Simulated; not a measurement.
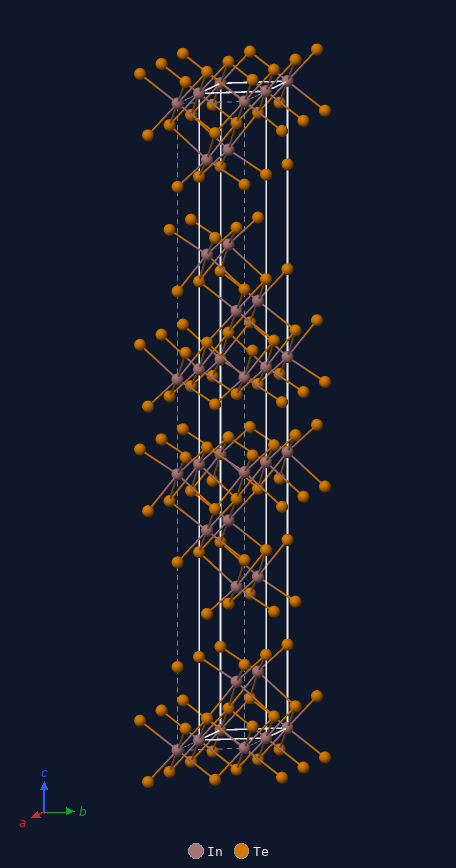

A ball-and-stick picture of a crystal structure, seen slightly off an axis. Solid lines give the conventional unit cell, repeated here 2×1×1 times. A few atoms beyond the faces are included.

The composition is In$_{3}$Te$_{4}$.

Give the coordination environment of In.

Answer. Each In has six Te in a distorted octahedral arrangement.

What is the topology of the bonding, in broad terms?

Answer. The contacts within bonding distance build In3Te4 layers parallel to (001).

It derives from a structure listed in the Materials Project. Earlier steps of the study may have refined or changed the cell and positions. An electronic-structure calculation with the program was run on it.

A run of the PBE single point behind this (7 atoms in its input) took 16 s (wall time) on 4 threads of AMD EPYC 7571, with a peak memory of 0.87 GiB. The host was shared, and the program was a development build.
